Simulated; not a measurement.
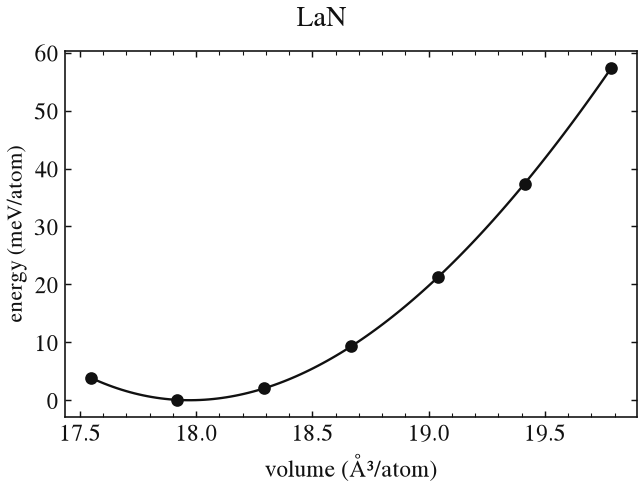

The picture above shows the energy against volume for LaN, space group P4/nmm (No. 129).

Starting cell:
```
La N
1.0
     4.45848    0.00000    0.00000
     0.00000    4.45848    0.00000
     0.00000    0.00000    3.75611
La N
2 2
Direct
  0.00000 0.50000 0.73851
  0.50000 0.00000 0.26149
  0.00000 0.00000 0.00000
  0.50000 0.50000 0.00000
```

How it was computed, with an electronic-structure code: plane-wave DFT, no spin polarisation; energies at scaled volumes of the given cell, shape and fractions fixed, counted from the fit's minimum, third-order Birch-Murnaghan fit. Level: PBEsol.

| setting | value |
| --- | --- |
| k mesh | 6×6×7 |
| occupations | Fermi–Dirac |
| smearing width | 0.05 eV |
| potentials | built-in PAW |
| wave cutoff | 420 eV |
| density cutoff | 1680 eV |

From this curve and the settings, what does the calculation give for the pressure at the same points?

The pressure falls from 2.98 GPa at volume 17.55 Å³/atom to −9.35 GPa at 19.79 Å³/atom, and changes sign near 17.97 Å³/atom.

```csv
volume (Å³/atom),pressure (GPa)
17.55,2.98
17.92,0.35
18.29,-2.02
18.67,-4.15
19.04,-6.06
19.41,-7.79
19.79,-9.35
```

Caveats: the atomic fractions, and in a volume scan the shape, are frozen while scaling, which makes layered, chain and framework solids too stiff.

A run of the PBEsol equation of state behind this (4 atoms in its input) took 36 s on one thread of Intel Xeon at 2.3 GHz. The host was shared, so the time is rough. The program was a development build.
